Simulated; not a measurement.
# TiRh: what the electrons do

Space group Pm-3m; the calculation finds a residual pressure of about −8 GPa at this fixed cell. The cell comes from a database of computed structures, not from a measurement.

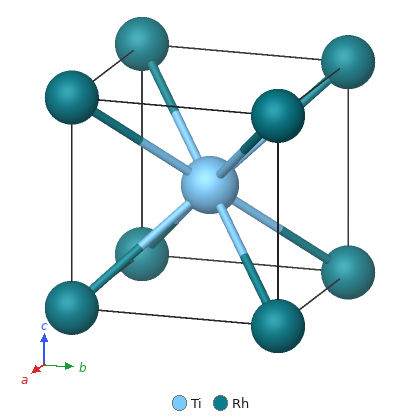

The conventional cell.

```
Ti Rh
1.0
     3.11520    0.00000    0.00000
     0.00000    3.11520    0.00000
     0.00000    0.00000    3.11520
Ti Rh
1 1
Direct
  0.50000 0.50000 0.50000
  0.00000 0.00000 0.00000
```

The calculation used DFT PBEsol, scalar-relativistic, plane waves, PAW.

Core electrons are frozen (PAW), so the maps are meaningful between the atoms, not at the nuclei.

### 1. Bonding charge

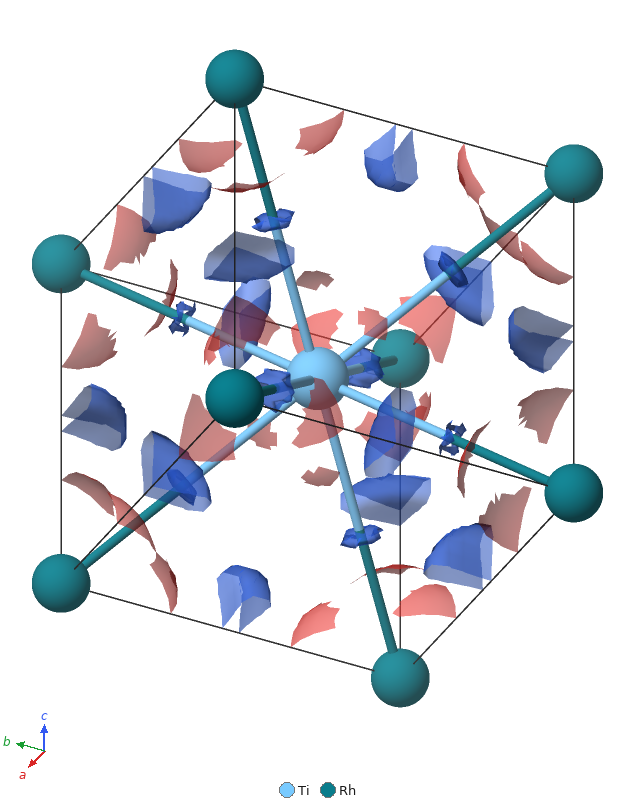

Bonding charge density, ρ(crystal) − Σ ρ(neutral atoms): blue surfaces at +0.04 and red ones at −0.04 e/Å³, in the conventional cell seen at an oblique angle (the regions close to the nuclei are left out). Cores are masked to 1.0 Å (Ti) and 0.9 Å (Rh).

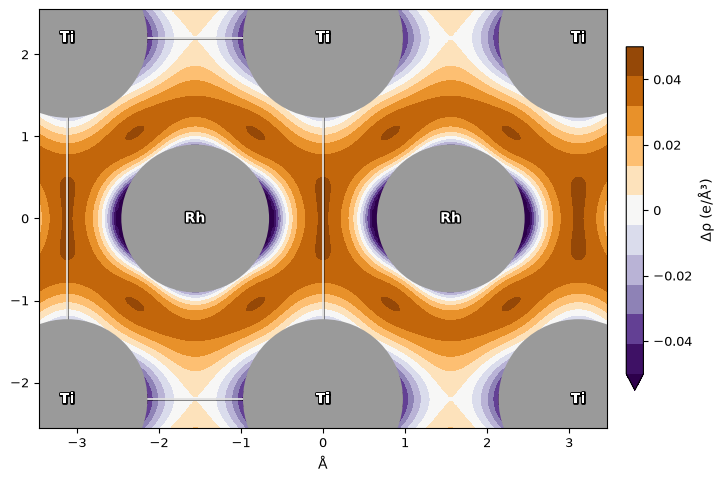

The same field as a map on the (11̄0) plane of the conventional cell, with grey discs over the atomic cores.

Q: Describe the bonding charge.

A: Rh–Ti (2.70 Å): Δρ is +0.04 e/Å³ at the midpoint. Ti–Ti (3.12 Å): Δρ is about zero at the midpoint. Rh–Rh (3.12 Å): Δρ is +0.04 e/Å³ at the midpoint. Over the whole cell, outside the masked cores, the largest gain, 0.04 e/Å³, lies 1.6 Å from a rhodium nucleus and 2.0 Å from a titanium one, and the largest loss lies at the edge of the masked core of Rh. The rearranged charge, half the integral of |Δρ|, is about 0.26 e an atom.

### 2. States by energy

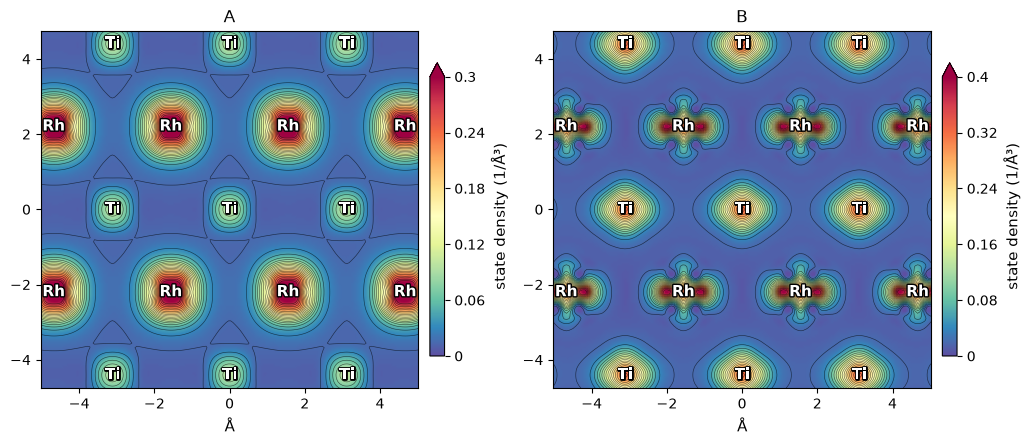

TiRh: densities of the states in two energy windows, on the (11̄0) plane of the conventional cell.

Q: Match the panels to the energy ranges (zero at the Fermi level): −5.0 to −2.5 eV and −1.2 to 0.0 eV.

A: Panel A: −5.0 to −2.5 eV, the middle third of the occupied valence band, mainly Rh 4d (75 %) and Ti 3d (20 %).
Panel B: −1.2 to 0.0 eV, the filled states just under the Fermi level, mainly Ti 3d (55 %) and Rh 4d (40 %).
The characters are Löwdin shares on a minimal set of atomic orbitals.

### 3. Moving an atom

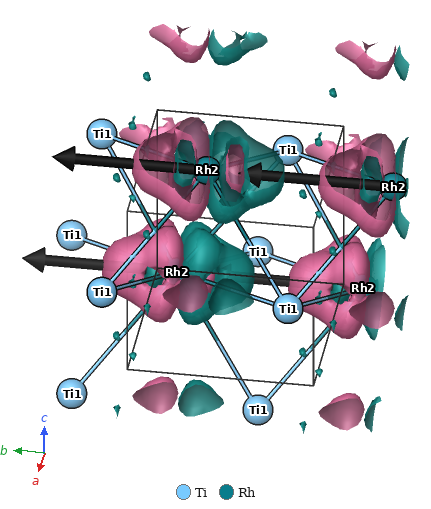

Rh2 was moved by 0.05 Å along [0 1 0] in the axes of the cell drawn (arrow, not to scale). Change of the density less the rigid motion of the neutral atom's own density: teal surfaces at +0.006 and pink ones at −0.006 e/Å³, in the cell of the calculation (origin moved) seen at an oblique angle.

Q: Describe the electronic response.

A: About 0.05 e is rearranged in the cell. Outside the cores the largest gain lies at the edge of the masked core of Rh, and the largest loss lies there too, on other sides.

Q: How much does the computed force on the atom change?

A: The force on it changes by 0.17 eV/Å along the move, against it: a stiffness of about 3.5 eV/Å² for this sublattice shift.

Cost: 3 timed runs behind this (inputs of 2 atoms) needed 2.8 to 16 s of wall time each, on one thread of Arm Neoverse V2. Launch command: `dft run input.yaml --threads 1 --pin off --max-ram 2560MiB --backend cpu --events-out ev --progress --plain --runs-dir out`. The hosts were shared, so the times are rough. The program was a development build.
